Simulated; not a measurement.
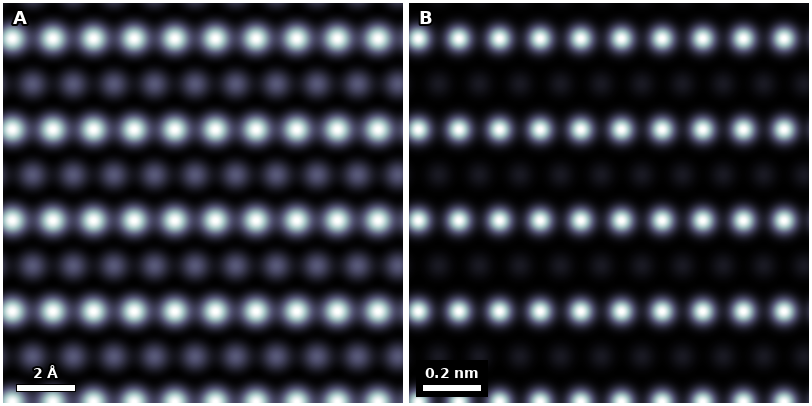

Two simulated images of the same area of TiPt (Pm-3m, No. 221) along [210], with a probe of 0.73 Å. One is incoherent Z contrast (Z^1.7 per atom), the other the projected potential of neutral atoms blurred by the probe (iDPC-like, thin sample). Brightness is counted from the darkest point of the image. Structure: the geometry relaxed with DFT, PBE, PAW with the program's default frozen-core files, scalar-relativistic.

Which panel is which, and how can one tell?

Answer. B is the Z-contrast image and A the potential image. The columns of 1 Ti per repeat reach about 11 % of the brightest peak (1 Pt) in B but about 39 % in A, mainly since the potential grows much more slowly with atomic number.

Timing: the run behind this (2 atoms in its input) took 6.6 s of wall time on one thread of Intel Xeon 6975P-C (Granite Rapids), with a peak memory of 0.44 GiB. The host was shared with other jobs. The program was a development build.
